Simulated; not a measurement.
System: W.

How it was computed, with an electronic-structure code: structures of one element relaxed from several starts, energies per atom over the lowest found; plane waves with PAW datasets, scalar-relativistic, 0 K, zero pressure, differences under 4 meV/atom not resolved, mostly without spin and no moment found where it was tried; k meshes differ from cell to cell, which blurs steps of a few meV. Level: PBE.

| setting | value |
| --- | --- |
| wave cutoff | 420 eV |

The lowest cell of each common structure type is shown, the nine lowest types at most, among those that were run; symmetric cells are held by their symmetry and may be saddle points.

Describe the result: the energies of relaxed structures above the lowest found. The cases: fcc; dhcp; omega; 9R (Sm type); bcc; beta-tin; A15; simple hexagonal; hcp.

The lowest is bcc; among the types shown, next comes A15, from 89.1 meV/atom up. In rising order: bcc (0.0); A15 (89.1); dhcp (482.0) and fcc (484.9), within 4 of each other; 9R (Sm type) (489.2); hcp (504.8); omega (550.2); beta-tin (1127.3); simple hexagonal (1163.7), in meV/atom.

```json
{"structure": "fcc", "energy above the lowest (meV/atom)": "484.9", "volume per atom (Å³)": "16.45"}
{"structure": "dhcp", "energy above the lowest (meV/atom)": "482.0", "volume per atom (Å³)": "16.49"}
{"structure": "omega", "energy above the lowest (meV/atom)": "550.2", "volume per atom (Å³)": "16.55"}
{"structure": "9R (Sm type)", "energy above the lowest (meV/atom)": "489.2", "volume per atom (Å³)": "16.48"}
{"structure": "bcc", "energy above the lowest (meV/atom)": "0.0", "volume per atom (Å³)": "16.14"}
{"structure": "beta-tin", "energy above the lowest (meV/atom)": "1127.3", "volume per atom (Å³)": "17.61"}
{"structure": "A15", "energy above the lowest (meV/atom)": "89.1", "volume per atom (Å³)": "16.37"}
{"structure": "simple hexagonal", "energy above the lowest (meV/atom)": "1163.7", "volume per atom (Å³)": "17.48"}
{"structure": "hcp", "energy above the lowest (meV/atom)": "504.8", "volume per atom (Å³)": "16.53"}
```

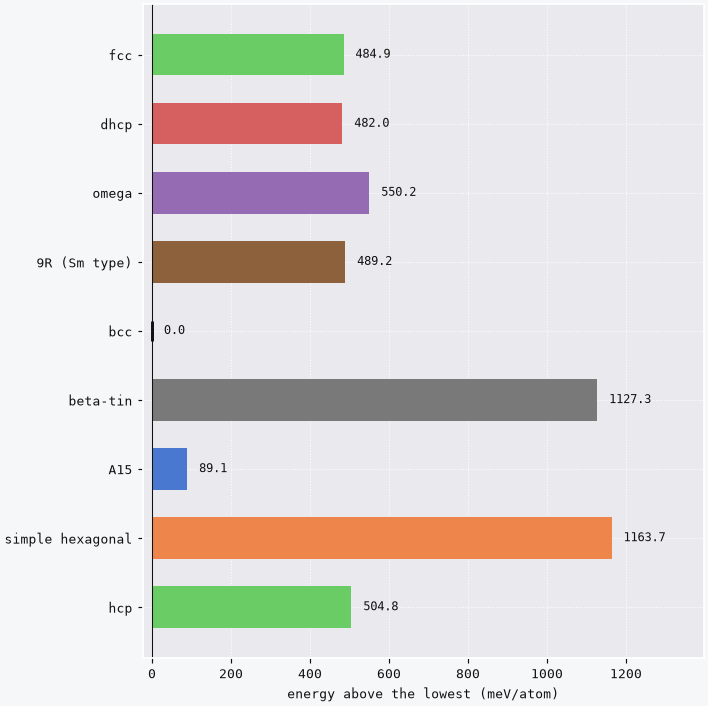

Limits of the calculation: the lowest cell of this level need not be the phase observed; 7 cells of other types, from 290 meV/atom up, lie in this range and aren't shown; no spin-orbit coupling, which matters for this element.

Cost: 21 timed runs behind this (PBE cell relaxation) took 8.7 s to 9.3 min of wall time each (median 71 s), on 1 to 4 threads of AMD EPYC (Zen 3) or Arm Neoverse V2 (where recorded). Some hosts were shared, so the times are rough. The program was a development build.
